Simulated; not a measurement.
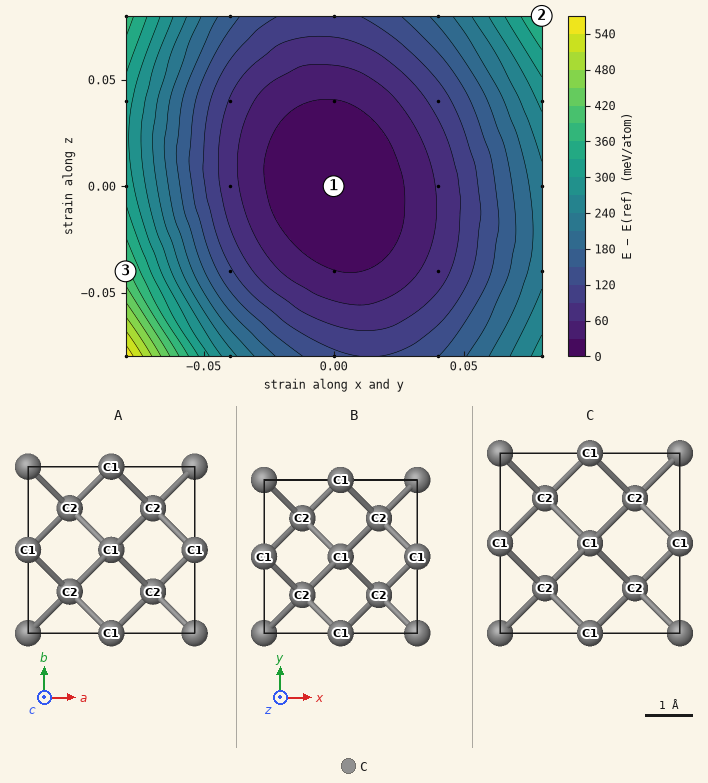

A scan of crystalline C (Fd-3m): the cell is strained equally along x and y and separately along z, with the atoms kept at their fractional coordinates. x, y and z are the Cartesian axes of the input. The map is interpolated between the computed points (dots). The frames are shuffled; each belongs to one numbered point. Style: ball-and-stick. Shown: the conventional cell (4 times the calculation's cell), along the c axis. Lengths and directions refer to the drawn axes.

Level of theory: DFT PBEsol, scalar-relativistic, plane waves, PAW. Settings: plane-wave cutoff 420 eV; k-point mesh 12 × 12 × 12; occupations gaussian; smearing width 0.05 eV; no spin polarisation. Energies (free energies at the smearing named) are counted from the relaxed crystal.

Q: Which frame belongs to which numbered point?

A: Point 1 is frame A, at (0.000, 0.000) and 0 meV/atom; 2 is frame C, at (0.080, 0.080) and 368 meV/atom; 3 is frame B, at (−0.080, −0.040) and 400 meV/atom. In pairs of (strain along x and y; strain along z): the lowest computed point lies at (0.000, 0.000) (0 meV/atom), the highest at (−0.080, −0.080) (564 meV/atom). The valley is tilted: raising the in-plane strain is made harder by raising the strain along z. Over the ranges scanned the energy rises more along the first axis, the in-plane strain. The pressure runs from −67.3 GPa at (0.080, 0.080) to 176.3 GPa at (−0.080, −0.080).

Timing: 25 of the runs behind this (PBEsol single point; inputs of 2 atoms) took 0.77 to 2.5 s of wall time each (median 1.6 s), on one thread (processor not recorded). The program was a development build.
